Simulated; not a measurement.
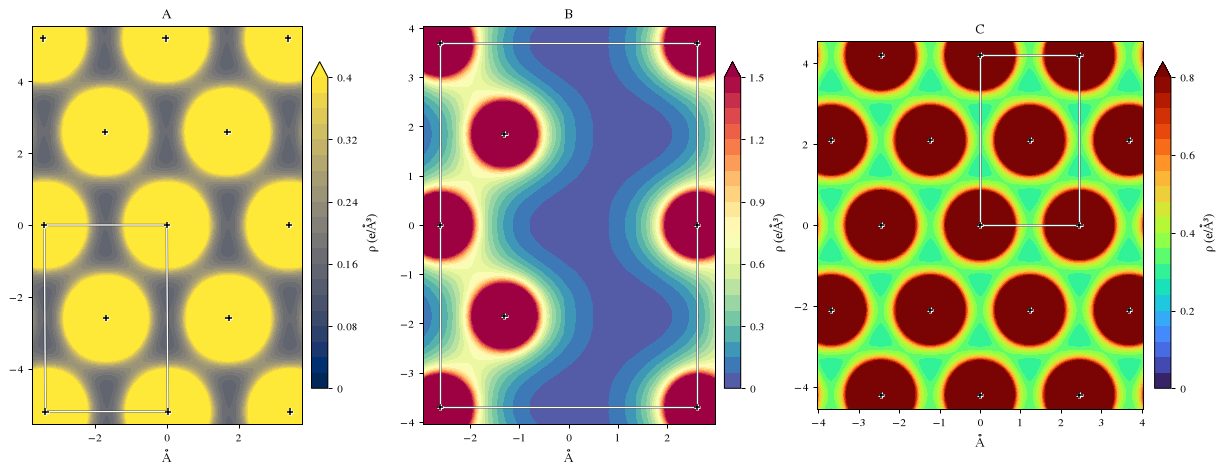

The valence charge density (pseudo) of 3 systems, each on a plane through atoms (crosses mark nuclei in the plane).

All numbers below come from an electronic-structure code, Kohn-Sham DFT of a periodic cell, PBEsol, built-in PAW.

System 1: Ni, the (011) plane of the conventional cell. Space group I4/mmm; a cell that goes back to a database of computed crystals (as listed there, or changed since), not necessarily the ambient phase; spin-polarised.

```xyz
2
Lattice="1.7376 -1.7376 0.0000 1.7376 1.7376 0.0000 0.0000 0.0000 3.4056" Properties=species:S:1:pos:R:3 pbc="T T T"
Ni    0.0000    0.0000    0.0000
Ni    1.7376    0.0000    1.7028
```

System 2: Bi, the (11̄0) plane of the standardised cell. Space group C2/m; a cell that goes back to a database of computed crystals (as listed there, or changed since), not necessarily the ambient phase; computed pressure about 30 GPa in this cell.

System 3: Ge, the (110) plane of the conventional cell. Space group Fd-3m; computed pressure about 30 GPa in this cell.

```
Ge
1.0
     5.22449    0.00000    0.00000
     0.00000    5.22449    0.00000
     0.00000    0.00000    5.22449
Ge
8
Direct
  0.25000 0.25000 0.25000
  0.75000 0.75000 0.25000
  0.75000 0.25000 0.75000
  0.25000 0.75000 0.75000
  0.00000 0.00000 0.00000
  0.50000 0.50000 0.00000
  0.50000 0.00000 0.50000
  0.00000 0.50000 0.50000
```

Question: Match each panel to its system.

Answer: Panel A is system 2, Bi: the plane holds Bi. Bi–Bi (3.10 Å): ρ at the midpoint is about 0.25 e/Å³. Panel B is system 3, Ge: the plane holds Ge. Ge–Ge (2.26 Å): ρ is about 0.67 e/Å³ halfway. Panel C is system 1, Ni: the plane holds Ni. Ni–Ni (2.43 Å): ρ is about 0.36 e/Å³ halfway.

Wall-clock times: PBEsol single point, 2.8 s; PBEsol cell relaxation (2 runs, 2 atoms), 5.3 to 74 s each. They ran on 2 threads of Arm Neoverse V2. Launch command: `dft run input.yaml --threads 2 --pin off --max-ram 5632MiB --backend cpu --events-out ev --progress --plain --runs-dir out`. This isn't a like-for-like benchmark. The hosts were shared, so the times are rough. The program was a development build.
